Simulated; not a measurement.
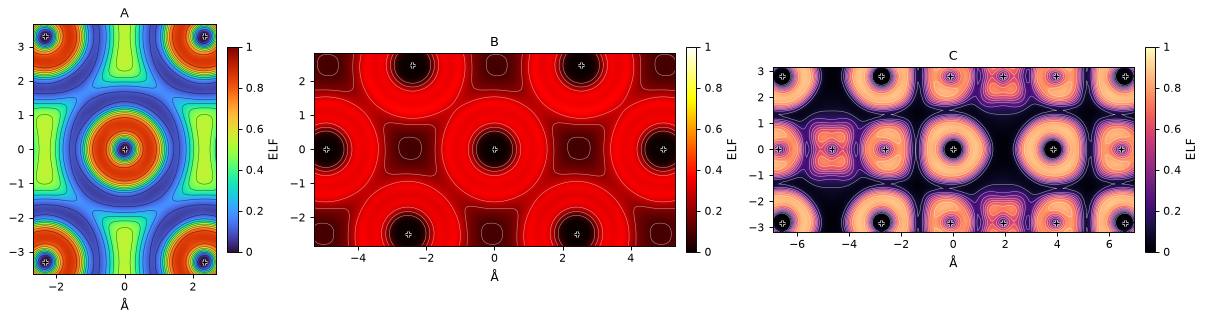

The ELF of 3 systems, each on a plane through atoms (crosses mark nuclei in the plane).

Level of theory: DFT PBEsol, scalar-relativistic, plane waves, PAW.

System 1: Sr, the (011̄) plane of the conventional cell. Space group Im-3m.

```xyz
2
Lattice="4.6737 0.0000 0.0000 0.0000 4.6737 0.0000 0.0000 0.0000 4.6737" Properties=species:S:1:pos:R:3 pbc="T T T"
Sr    0.0000    0.0000    0.0000
Sr    2.3369    2.3369    2.3369
```

System 2: Sn, the (010) plane of the conventional cell. Space group Cm; a structure from a database of computed crystals, not necessarily the ambient phase; changed on purpose from its base cell (atom 1 (Sn) moved -0.300 A along Cartesian [1 1 0]); computed pressure about −3 GPa in this cell.

```cif
data_structure
_symmetry_space_group_name_H-M 'P 1'
_symmetry_Int_Tables_number 1
_cell_length_a 9.9064
_cell_length_b 9.3534
_cell_length_c 6.9062
_cell_angle_alpha 90.000
_cell_angle_beta 134.198
_cell_angle_gamma 90.000
_cell_volume 458.77
loop_
_atom_site_label
_atom_site_type_symbol
_atom_site_fract_x
_atom_site_fract_y
_atom_site_fract_z
_atom_site_occupancy
Sn1 Sn 0.47013 0.50000 0.43942 1
Sn2 Sn 0.97013 0.00000 0.43942 1
Sn3 Sn 0.25000 0.75000 0.00000 1
Sn4 Sn 0.75000 0.25000 0.00000 1
Sn5 Sn 0.25000 0.75000 0.50000 1
Sn6 Sn 0.75000 0.25000 0.50000 1
Sn7 Sn 0.00000 0.00000 0.00000 1
Sn8 Sn 0.50000 0.50000 0.00000 1
Sn9 Sn 0.25000 0.25000 0.00000 1
Sn10 Sn 0.75000 0.75000 0.00000 1
Sn11 Sn 0.00000 0.50000 0.50000 1
Sn12 Sn 0.50000 0.00000 0.50000 1
Sn13 Sn 0.00000 0.50000 0.00000 1
Sn14 Sn 0.50000 0.00000 0.00000 1
Sn15 Sn 0.25000 0.25000 0.50000 1
Sn16 Sn 0.75000 0.75000 0.50000 1
```

System 3: Ba₂IrO₄, the (11̄0) plane of the conventional cell. Space group I4/mmm; a cell that goes back to a database of computed crystals (as listed there, or changed since), not necessarily the ambient phase; the program warned that a starting moment wasn't kept; spin-polarised, but the moments vanished.

```xyz
14
Lattice="3.9838 0.0000 0.0000 0.0000 3.9838 0.0000 0.0000 0.0000 13.1898" Properties=species:S:1:pos:R:3 pbc="T T T"
Ba    0.0000    0.0000    4.6780
Ba    1.9919    1.9919   11.2730
Ba    1.9919    1.9919    1.9169
Ba    0.0000    0.0000    8.5118
Ir    0.0000    0.0000    0.0000
Ir    1.9919    1.9919    6.5949
O     0.0000    1.9919    0.0000
O     1.9919    0.0000    6.5949
O     0.0000    0.0000    2.0483
O     1.9919    1.9919    8.6432
O     1.9919    1.9919    4.5467
O     0.0000    0.0000   11.1416
O     1.9919    0.0000    0.0000
O     0.0000    1.9919    6.5949
```

Match each panel to its system.

Answer. Panel A is system 1, Sr: the plane holds Sr. Sr–Sr (4.05 Å): the ELF is about 0.20 at the midpoint (no localised pair shows between them). Panel B is system 2, Sn: the plane holds Sn. Panel C is system 3, Ba₂IrO₄: the plane holds Ba, Ir and O. Ba–O (2.63 Å): the ELF is about 0.20 at the midpoint: no localised pair shows between them.

Wall-clock times: PBEsol single point (8 atoms), 4.3 min on 2 threads; PBEsol cell relaxation (2 runs), 1.5 s to 14 min each on 2 to 4 threads. They ran on various AMD EPYC and Arm Neoverse processors. Launch command of the longest: `dft run input.yaml --threads 2 --pin off --max-ram 5120MiB --backend cpu --events-out ev --progress --plain --runs-dir out`. This isn't a like-for-like benchmark. The hosts were shared, so the times are rough. The program was a development build.
